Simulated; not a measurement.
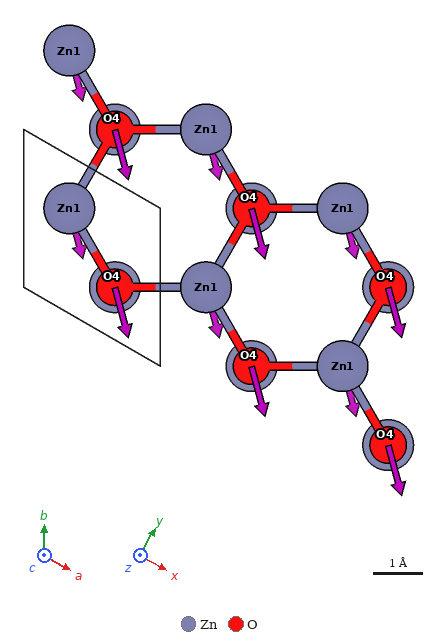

Energy scan for a crystal of ZnO (P6_3mc), in which the whole O sublattice is shifted rigidly, along Cartesian [1 -1 0], all else fixed. The picture shows the reference cell. The purple arrows give the direction of positive displacement. A ball-and-stick model of the cell of the calculation, repeated 3 × 2 × 1 with one cell outlined, seen along the c axis.

Theory: DFT PBE, scalar-relativistic, plane waves, PAW. (plane-wave cutoff 420 eV; k-point mesh 12 × 12 × 6; occupations gaussian; smearing width 0.05 eV; no spin polarisation). Energies (free energies at the smearing named) are counted from the cell as listed in its source, which wasn't relaxed.

Input
```yaml
crystal:
  lattice:
    - [3.2493987239, 0.0, 0.0]
    - [-1.6246993619, 2.8140618419, 0.0]
    - [0.0, 0.0, 5.2038]
  atoms:
    - { symbol: Zn, position: [0.3333333333, 0.6666666667, 0.0] }
    - { symbol: Zn, position: [0.6666666667, 0.3333333333, 0.5] }
    - { symbol: O, position: [0.3333333333, 0.6666666667, 0.3821] }
    - { symbol: O, position: [0.6666666667, 0.3333333333, 0.8821] }
basis:
  ecutwfc: 420
kpoints:
  mp_grid: { grid: [12, 12, 6] }
hamiltonian:
  xc: pbe
scf:
  occupations: { method: gaussian, width: 0.05 }
output:
  forces: true
  stress: true
  eigenvalues: true
  write_density: true
  write_potential: true
  elf: true
  volumetric_format: npy
```

Command:
```bash
dft run input.yaml --threads 1 --pin off --max-ram 2560MiB --backend cpu --events-out ev --progress --plain --runs-dir out
```

Give the energy at each point (the displacement: −0.1000, −0.0750, −0.0500, −0.0250, 0.0000, 0.0125, 0.0250, 0.0375, 0.0500, 0.0625, 0.0750, 0.0875, 0.1000 Å).

```
displacement (Å)  energy change (meV/cell)
         −0.1000                      74.5
         −0.0750                      41.6
         −0.0500                      18.4
         −0.0250                       4.6
          0.0000                       0.0
          0.0125                       1.1
          0.0250                       4.6
          0.0375                      10.3
          0.0500                      18.4
          0.0625                      28.8
          0.0750                      41.6
          0.0875                      56.9
          0.1000                      74.5
```

Points that are alike by symmetry were computed once.

The lowest computed point lies at the displacement 0.00 Å (0.0 meV/cell). A fit over the points gives a curvature at zero of about 15 eV/Å² per cell. The well is symmetric. At the highest point the shortest interatomic distance is 1.88 Å, against 1.97 Å in the reference. The distortion takes the space group from P6_3mc to P1.

As a plot (hollow markers are points alike by symmetry):

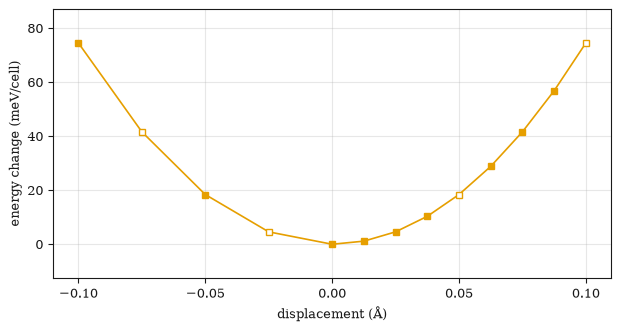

Time and hardware: 9 of the runs behind this (PBE single point; inputs of 4 atoms) needed 9.7 to 23 s of wall time each (median 18 s), on one thread of AMD EPYC 7R43 (Zen 3) or Intel Xeon 6975P-C (Granite Rapids). The hosts were shared, and the program was a development build.
